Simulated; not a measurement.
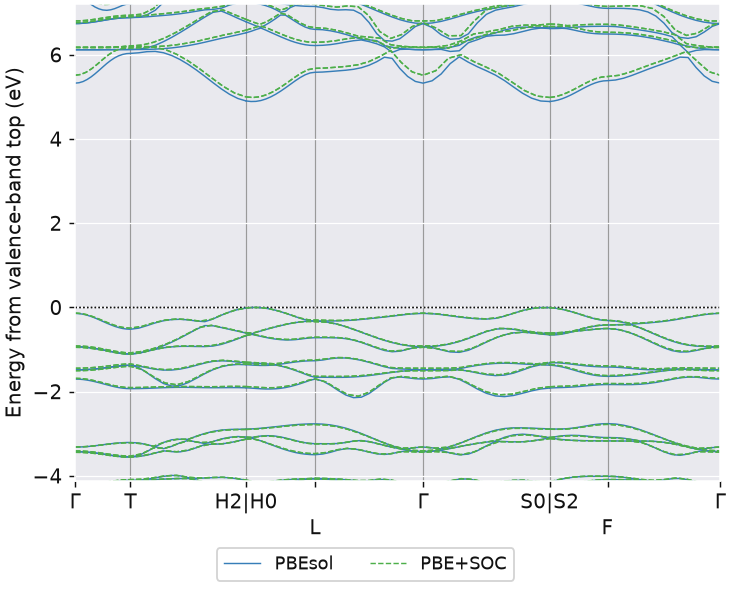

Band structures of YOF, space group R-3m (No. 166), 6 atoms in the cell, by two methods on the same cell. Each is counted from its own valence-band top.

### What changes from one method to the other?

PBEsol gives a gap of 4.89 eV along the path and PBE+SOC gives a gap of 4.99 eV along the path.

Settings. PBEsol: DFT PBEsol, scalar-relativistic, plane waves, PAW, no spin polarisation, 6×6×6 k mesh, 420 eV cutoff, Gaussian smearing of 0.02 eV. PBE+SOC: DFT PBE, spin-orbit coupling, plane waves, PAW, 6×6×6 k mesh, 420 eV cutoff.

Of two timed runs behind this (inputs of 6 atoms), the shorter took 68 s of wall time and the longer 97 s, on one thread of Intel Xeon at 2.7 GHz. The hosts were shared, so the times are rough. The program was a development build.
